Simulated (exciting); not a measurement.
**Energy of ScCu along an even scaling of the cell**

System: ScCu (Pm-3m, 2 atoms in the cell).
Method: Kohn-Sham DFT of a periodic cell, PBEsol, all-electron LAPW+lo, shipped species files, no spin polarisation (exciting sodium).

The 6 runs differ only in the geometry, by an even scaling of the cell at fixed fractional positions. The structure derives from an entry of the Crystallography Open Database.

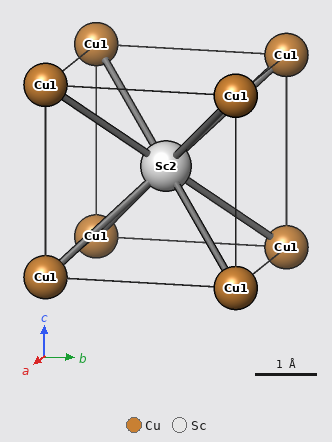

Figure 1. The structure of run 4 (ball-and-stick view of the cell of the calculation, seen slightly off an axis; atoms are numbered from 1 in the order of the input).

**Input of run 4**
```
<input>
  <title>ScCu</title>
  <structure speciespath="./" tshift="false">
    <crystal scale="1">
      <basevect>6.193697451005 0.000000000000 0.000000000000</basevect>
      <basevect>0.000000000000 6.193697451005 0.000000000000</basevect>
      <basevect>0.000000000000 0.000000000000 6.193697451005</basevect>
    </crystal>
    <species speciesfile="Cu.xml" rmt="2">
      <atom coord="0.000000000000 0.000000000000 0.000000000000"/>
    </species>
    <species speciesfile="Sc.xml" rmt="2">
      <atom coord="0.500000000000 0.500000000000 0.500000000000"/>
    </species>
  </structure>
  <groundstate do="fromscratch" ngridk="8 8 8" rgkmax="9" gmaxvr="14" lmaxapw="10" lmaxmat="10" lmaxvr="8" xctype="GGA_PBE_SOL" stype="Fermi Dirac" swidth="0.00183747" nempty="18" ValenceRelativity="iora*" epsengy="1e-05" epspot="1e-05" maxscl="60" outputlevel="normal"/>
</input>
```

Command:
```bash
OMP_NUM_THREADS=1 exciting_smp
```

Lattice vectors (Å) and fractional positions of run 4:
```
   3.277564    0.000000    0.000000
   0.000000    3.277564    0.000000
   0.000000    0.000000    3.277564
Cu  0.000000  0.000000  0.000000
Sc  0.500000  0.500000  0.500000
```

Run 2 has the same physical settings and fractional positions; its lattice vectors (Å) are:
```
   3.234147    0.000000    0.000000
   0.000000    3.234147    0.000000
   0.000000    0.000000    3.234147
```

**Results, with one run withheld**

```csv
run,volume per atom (Å³),"free energy per atom, from the lowest run given (meV)"
1,16.569,0.00
2,16.914,?
3,17.259,9.25
4,17.604,19.42
5,17.950,32.69
6,18.295,48.78
```

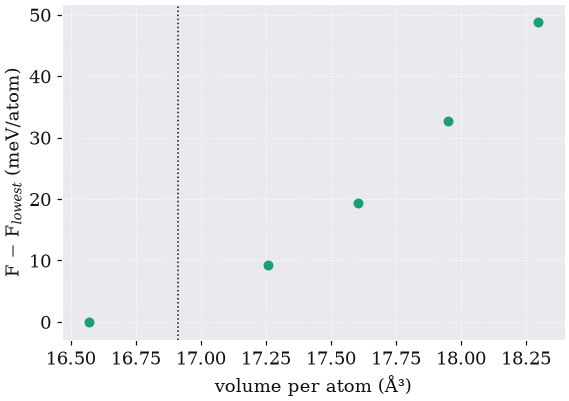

Figure 2. Free energy per atom of the runs given; the dotted line marks run 2.

What should run 2 give?

A cubic polynomial in V^(−2/3) (the Birch–Murnaghan form), fitted to the 5 runs given, misses them by at most 0.02 meV per atom. With x = V^(−2/3) − 0.14825 Å⁻², it reads F = 16.592 − 5641.5 x + 4.7298e+05 x² + 9.6711e+05 x³ (meV per atom). At run 2 it gives 2.65 meV per atom, and the run itself gives 2.65. The fit has no minimum inside this range.

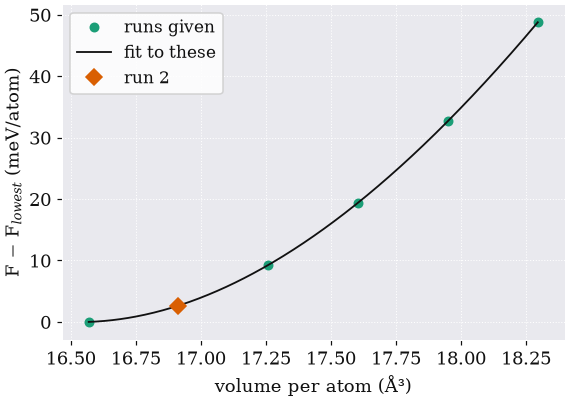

Figure 3. The fit and the withheld run.

**Some lines of the output (run 2)**
```
[...]
 DOS at Fermi energy (states/Ha/cell)       :        53.37584661
 Absolute change in total energy   (target) :  0.103782E-03  ( 0.100000E-04)
 Total energy                               :     -2417.04560998
 Fermi energy                               :         0.29421521
 DOS at Fermi energy (states/Ha/cell)       :        53.37577163
 Absolute change in total energy   (target) :  0.639208E-04  ( 0.100000E-04)
 Total energy                               :     -2417.04561236
 DOS at Fermi energy (states/Ha/cell)       :        53.37578083
 Absolute change in total energy   (target) :  0.238005E-05  ( 0.100000E-04)
 Total energy                               :     -2417.04561229
 DOS at Fermi energy (states/Ha/cell)       :        53.37578372
 Absolute change in total energy   (target) :  0.723453E-07  ( 0.100000E-04)
 Total energy                               :     -2417.04561219
 DOS at Fermi energy (states/Ha/cell)       :        53.37577979
```

Wall time of the runs with 2 atoms in the input: PBEsol equation of state (5 runs), 1.8 to 2.7 min each; PBEsol single point, 2 min. They ran on one thread of AMD EPYC 7R43 (Zen 3). Each time covers all that its run computed. The hosts were shared with other jobs, which can slow a run.
